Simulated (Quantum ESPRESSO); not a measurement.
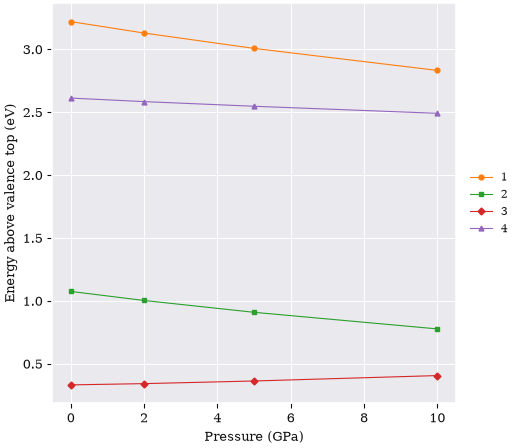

Lowest conduction level at each named k point, counted from the valence-band top at L. The curves are numbered.

System: rocksalt AgBr, space group Fm-3m, 2 atoms in the primitive cell. Cell and atoms are relaxed at each pressure; at 0 GPa, cubic a = 5.579 Å. Computed with Quantum ESPRESSO: LDA, SSSP 1.3 efficiency PBE, no spin polarisation, no spin-orbit coupling, 8×8×8 k mesh, 939 eV cutoff, Fermi-Dirac smearing of 0.05 eV.

### Which curve belongs to which k point: K, L, X and Γ?

1 is L; 2 is X; 3 is Γ; 4 is K. Γ rises by 0.08 eV, X falls by 0.30 eV, K falls by 0.12 eV and L falls by 0.39 eV.

### Which of these conduction levels is lowest, and does that change?

The lowest is the one at Γ, over the whole range, so among these points the gap stays indirect.

The potentials were made for another functional. Spin-orbit coupling is left out, which matters for Br. LDA, GGA and most meta-GGA functionals understate gaps.

Time and hardware: 4 timed runs behind this (LDA cell relaxation; inputs of 2 atoms) needed 2.8 to 3.2 min of wall time each, on one thread of Arm Neoverse V2. Launch command: `OMP_NUM_THREADS=1 pw.x -in pw.in > pw.out`. The hosts were shared, so the times are rough. The version of Quantum ESPRESSO was 7.5.
